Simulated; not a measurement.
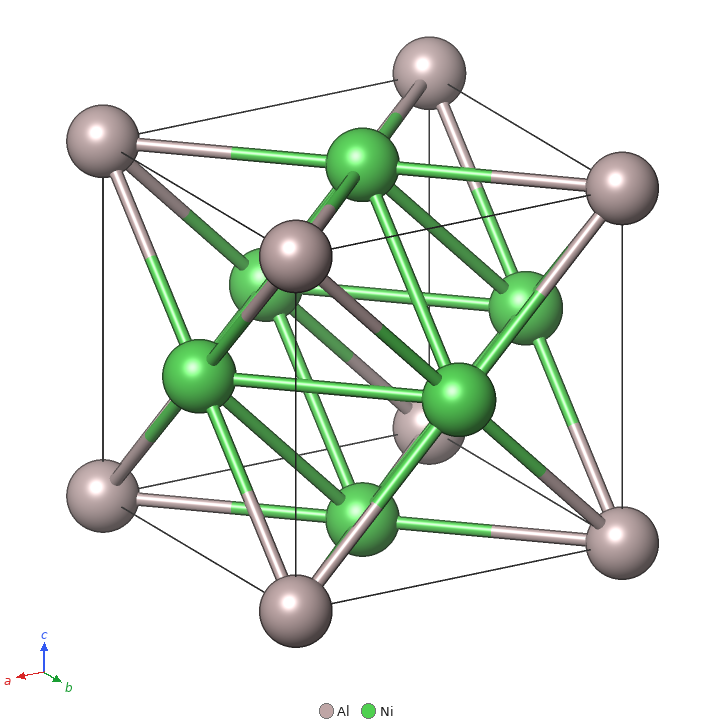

Figure: ball-and-stick view from a general direction. One conventional unit cell is outlined, and atoms on its boundary appear in each equivalent place.

AlNi3, space group Pm-3m (No. 221), a = 3.64 Å, b = 3.64 Å, c = 3.64 Å, α = 90.00°, β = 90.00°, γ = 90.00°.

Method: DFT PBE, scalar-relativistic, plane waves, PAW; 420 eV cutoff, a 14×14×14 k-point mesh, Gaussian smearing of 0.1 eV, collinear spins. The state is ferromagnetic, in a cell of 4 atoms.

> What does the calculation say: metal or gapped?

No gap: in this calculation bands cross the Fermi level.

> What pressure does the calculation give for this cell?

The computed pressure is -9.3 GPa (stretched: it would shrink).

Starting structure: a structure listed in the Materials Project. The cell was then strained or its atoms displaced on purpose. It went into a calculation with the program.

At this level of theory the run's own cell isn't at rest (stretched, at -9 GPa), so its distances can differ from those at equilibrium, the more so the softer the solid, and its magnetic state may change on relaxation.

The PBE single point behind this (4 atoms in its input) needed 41 s (wall time) on one thread of Arm Neoverse V1, with a peak memory of 0.56 GiB. Launch command: `dft run input.yaml --threads 1 --pin off --max-ram 2560MiB --backend cpu --events-out ev --progress --plain --runs-dir out`. The host was shared, and the program was a development build.
